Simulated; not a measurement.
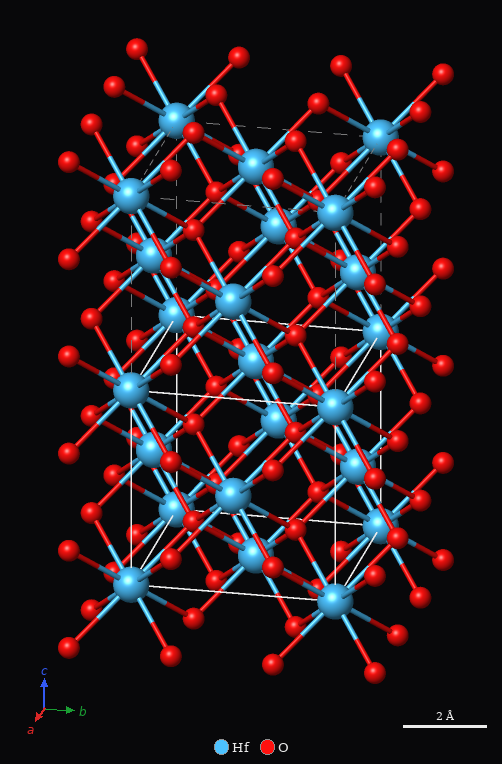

Figure: ball-and-stick view from a general direction. The conventional unit cell (solid box) is repeated to 1×1×2 cells. Some atoms of the next cells are drawn as well.

HfO2, space group Fm-3m (No. 225), a = 5.06 Å, b = 5.06 Å, c = 5.06 Å, α = 90.00°, β = 90.00°, γ = 90.00°.

Method used: DFT PBEsol, scalar-relativistic, plane waves, PAW. It ran with 420 eV cutoff, k-points about 0.27 Å⁻¹ apart, no spin polarisation.

Is it conducting or gapped at this level?

Answer. An insulator at this level, with a gap of 3.66 eV on the k-mesh (the true edges may lie between mesh points, so the gap can be somewhat smaller).

State the electronic part of the dielectric constant.

Answer. ε∞ averages 5.4.

The starting point was a structure as deposited in the Crystallography Open Database. Earlier steps of the study may have refined or changed the cell and positions. The program was used for an electronic-structure calculation on it.

The PBEsol phonon run behind this took 44 s (wall time) on one thread of Arm Neoverse V1, with a peak memory of 0.58 GiB. Command: `dft run input.yaml --threads 1 --pin off --max-ram 3072MiB --backend cpu --events-out ev --progress --plain --runs-dir out`. The host was shared with other jobs. The program was a development build.
